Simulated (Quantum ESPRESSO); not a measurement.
System: Al₂Ru (space group I4/mmm).

Method: plane-wave DFT, no spin polarisation; energies at scaled volumes of the given cell, shape and fractions fixed, counted from the fit's minimum, third-order Birch-Murnaghan fit (Quantum ESPRESSO 7.5). All runs: no spin polarisation.

```tsv
setting	value
k mesh	12×12×12
occupations	Fermi–Dirac
smearing width	0.05 eV
wave cutoff	612.3 eV
density cutoff	4898 eV
```

Settings that differ: PBEsol: potentials GBRV-1.5-PBEsol; LDA: potentials GBRV-1.5-LDA.

Predict the energy against volume, with one curve for each functional. The cases: PBEsol; LDA.

The fitted equilibrium volumes, smallest first, are LDA 13.370, PBEsol 13.664 Å³/atom. The fitted bulk moduli, smallest first, are PBEsol 182.9, LDA 192.4 GPa.

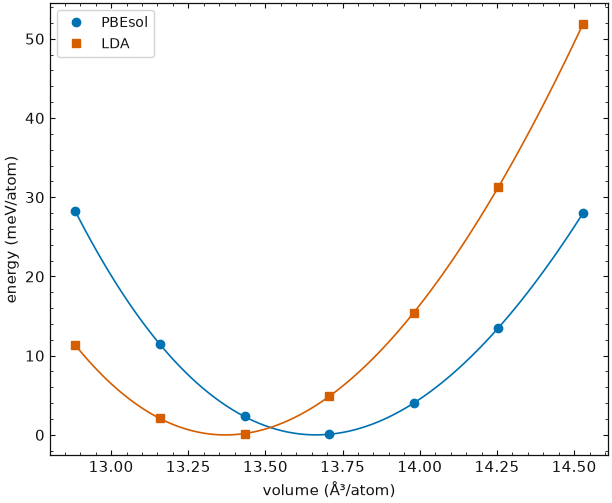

Limits of the calculation: the atomic fractions, and in a volume scan the shape, are frozen while scaling, which makes layered, chain and framework solids too stiff.

Timing: 16 timed runs behind this (inputs of 3 atoms) needed 48 s to 6.1 min of wall time each (median 52 s), on 2 MPI ranks of Arm Neoverse V2. Among them: PBEsol single point (7 runs), 48 to 53 s each; LDA equation of state, 6.1 min. This isn't a like-for-like benchmark. The hosts were shared, so the times are rough.
